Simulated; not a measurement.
**Ga2O3: density, localisation and related maps**

The calculation's input:

```
crystal:
  lattice:
    - [2.528724556, 1.4599598031, 4.5410352138]
    - [-2.528724556, 1.4599598031, 4.5410352138]
    - [0.0, -2.9199196063, 4.5410352138]
  atoms:
    - { symbol: Ga, position: [0.3705496942, 0.3705496942, 0.3705496942] }
    - { symbol: Ga, position: [0.1588121864, 0.1588121864, 0.1588121864] }
    - { symbol: Ga, position: [0.6294503058, 0.6294503058, 0.6294503058] }
    - { symbol: Ga, position: [0.8411878136, 0.8411878136, 0.8411878136] }
    - { symbol: O, position: [0.5570080697, 0.9506614033, 0.2420874645] }
    - { symbol: O, position: [0.2420874645, 0.5570080697, 0.9506614033] }
    - { symbol: O, position: [0.9506614033, 0.2420874645, 0.5570080697] }
    - { symbol: O, position: [0.4429919303, 0.0493385967, 0.7579125355] }
    - { symbol: O, position: [0.7579125355, 0.4429919303, 0.0493385967] }
    - { symbol: O, position: [0.0493385967, 0.7579125355, 0.4429919303] }
basis:
  ecutwfc: 420
kpoints:
  mp_grid: { grid: [6, 6, 6] }
hamiltonian:
  xc: pbe
scf:
  occupations: { method: gaussian, width: 0.05 }
output:
  forces: true
  stress: true
  eigenvalues: true
  write_density: true
  write_potential: true
  elf: true
  volumetric_format: npy
```

Launched as:

```sh
dft run input.yaml --threads 2 --pin off --max-ram 5120MiB --backend cpu --events-out ev --progress --plain --runs-dir out
```

Below, planes, directions and counts refer to the conventional cell (a = 5.06 Å, b = 5.06 Å, c = 13.62 Å, α = 90.00°, β = 90.00°, γ = 120.00°).

Space group R-3; not relaxed (largest force 1.3 eV/Å); computed pressure about 3 GPa in this cell.

Level of theory: DFT PBE, scalar-relativistic, plane waves, PAW.

The density is the valence pseudo-density of a PAW calculation; it isn't the true density close to the nuclei.

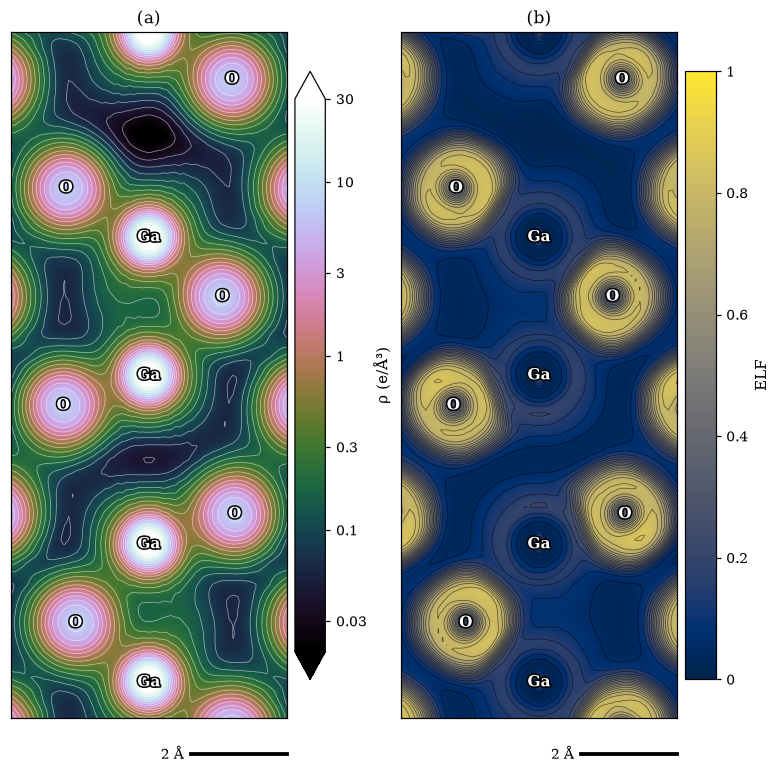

Figure 1. (a) valence charge density (pseudo); (b) electron localisation function on the (100) plane of the conventional cell.

Question: What do the fields say about this system?

Answer: The section cuts through Ga and O sites. Ga–O (1.90 Å): ρ is about 0.74 e/Å³ halfway; the ELF peaks at about 0.80 in the valence shell of O, 0.6 Å from its nucleus, and is about 0.35 at the midpoint. Ga–O (1.97 Å): the density is about 0.63 e/Å³ at the midpoint; the ELF peaks at about 0.85 in the valence shell of O, 0.6 Å from its nucleus, and is about 0.30 at the midpoint. Ga–O (2.02 Å): the density is about 0.56 e/Å³ at the midpoint; the ELF peaks at about 0.85 in the valence shell of O, 0.6 Å from its nucleus, and is about 0.30 at the midpoint. Between the atoms the lowest density in this plane is 0.02 e/Å³.

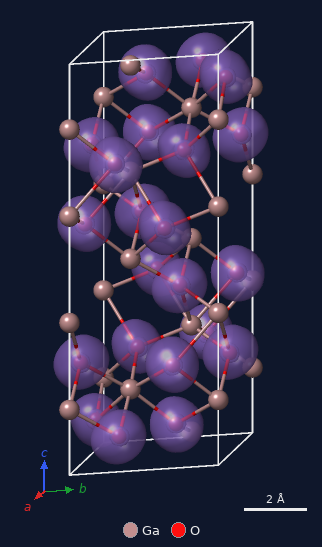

Figure 2. Isosurface of the ELF at 0.65 (purple), seen slightly off an axis. Only the valence region is drawn (cores and ρ < 0.01 e/Å³ removed). Sticks mark near contacts.

Question: Identify the bonds, lone pairs and shells in this picture.

Answer: At this value the surface marks out 18 regions wrapped around O (the valence shell of each), counted in one cell of 30 atoms. Regions shared between cells count once.

Question: Does the calculation make it a metal, or give it a gap?

Answer: It is gapped, with a Kohn–Sham gap of 2.4 eV at the computed k-points (the band edges may lie off the mesh, which would make the gap smaller).

A run of the PBE single point behind this (10 atoms in its input) needed 8.8 s on 2 threads of Intel Xeon Platinum 8259CL (Skylake/Cascade Lake), with a peak memory of 0.53 GiB. The host was shared with other jobs. The program was a development build.
